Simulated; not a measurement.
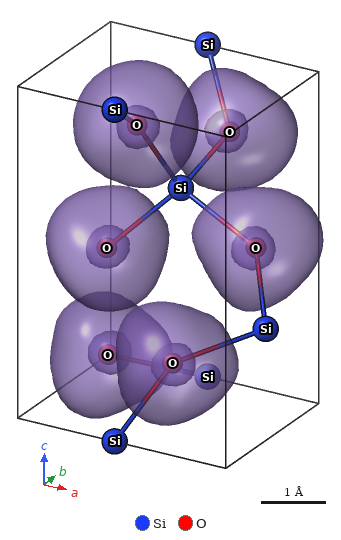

*SiO2. Isosurface of the ELF at 0.65 (purple), seen slightly off an axis. Only the valence region is drawn (cores and ρ < 0.01 e/Å³ removed). Sticks mark near contacts.*

Space group P1; not relaxed (largest force 0.7 eV/Å); computed pressure about −3 GPa in this cell; PAW files of the earlier set (soft_1).

The calculation used DFT LDA, scalar-relativistic, plane waves, PAW.

Core electrons are frozen (PAW), and the valence fields are smoothed inside the atomic spheres.

```cif
data_structure
_symmetry_space_group_name_H-M 'P 1'
_symmetry_Int_Tables_number 1
_cell_length_a 4.8649
_cell_length_b 4.8649
_cell_length_c 5.3639
_cell_angle_alpha 90.000
_cell_angle_beta 90.000
_cell_angle_gamma 120.000
_cell_volume 109.94
loop_
_atom_site_label
_atom_site_type_symbol
_atom_site_fract_x
_atom_site_fract_y
_atom_site_fract_z
_atom_site_occupancy
Si1 Si 0.98700 0.45805 0.32893 1
Si2 Si 0.54030 0.54673 0.66885 1
Si3 Si 0.46916 0.99343 0.00223 1
O1 O 0.69449 0.11235 0.24893 1
O2 O 0.86342 0.62993 0.52172 1
O3 O 0.44497 0.29040 0.89381 1
O4 O 0.62338 0.88539 0.78460 1
O5 O 0.24784 0.40462 0.47234 1
O6 O 0.13212 0.68045 0.07859 1
```

> Identify the bonds, lone pairs and shells in this picture.

At this value the surface marks out six regions on O in which the atom's valence shell and bonds are merged, counted in one cell of 9 atoms. Any copies at cell faces, edges or corners count once. Along the contacts the grid gives the following. Si–O (1.61 Å): the ELF peaks at about 0.85 between the atoms, as expected for a polar covalent bond.

Time and hardware: the LDA single point behind this (9 atoms in its input) needed 47 s of wall time on 2 threads of Arm Neoverse N1, with a peak memory of 0.52 GiB. Command: `dft run input.yaml --threads 2 --pin off --max-ram 4096MiB --backend cpu --events-out ev --progress --plain --runs-dir out`. The host was shared, so the time is rough. The program was a development build.
